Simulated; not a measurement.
System: BN, space group P6_3mc (No. 186).

Input of the run:
```
crystal:
  lattice:
    - [2.5539396017, 0.0, 0.0]
    - [-1.2769698009, 2.2117765748, 0.0]
    - [0.0, 0.0, 4.226855]
  atoms:
    - { symbol: "N", position: [0.3333333333, 0.6666666667, 0.125276] }
    - { symbol: "N", position: [0.6666666667, 0.3333333333, 0.625276] }
    - { symbol: B, position: [0.3333333333, 0.6666666667, 0.499724] }
    - { symbol: B, position: [0.6666666667, 0.3333333333, 0.999724] }
hamiltonian:
  xc: pbe
  pseudopotentials: { kind: paw }
kpoints:
  mp_grid: { grid: [9, 9, 5] }
scf:
  occupations: { method: fixed }
phonons:
  method: dfpt
  dielectric: true
  rigid_motions: translations
```

Run as:
```bash
dft run input.yaml --threads 2 --pin off --max-ram 5632MiB --backend cpu --events-out ev --progress --plain --runs-dir out
```

Calculation: Born effective charges by linear response at the zone centre, in units of the proton charge, Cartesian axes of the given cell; plane-wave DFT, no spin polarisation. Level: PBE.

- k mesh: 9×9×5
- occupations: fixed
- potentials: built-in PAW
- wave cutoff: 420 eV
- density cutoff: 1680 eV
- program settings: xc grid level 2, xc grid task dfpt_response

Predict the mean Born effective charge of each atom. The cases: N 1; N 2; B 1; B 2.

All are equal in size, 1.88 e, and the charges add up to 0.00 e. The diagonal components of each atom differ by at most 0.10 e.

```csv
atom,mean Born effective charge (e),Born charge xx (e),Born charge zz (e)
N 1,-1.88,-1.85,-1.95
N 2,-1.88,-1.85,-1.95
B 1,1.88,1.85,1.95
B 2,1.88,1.85,1.95
```

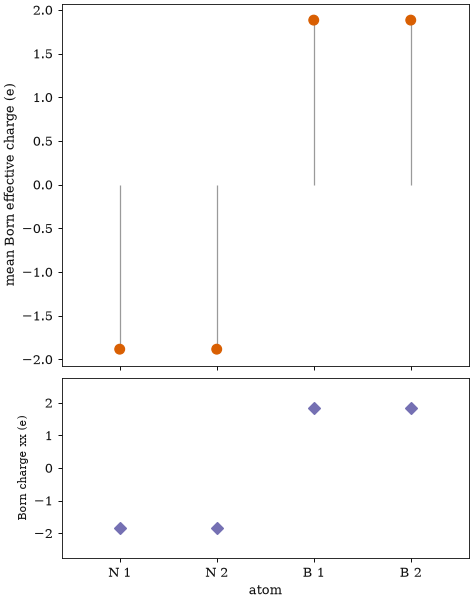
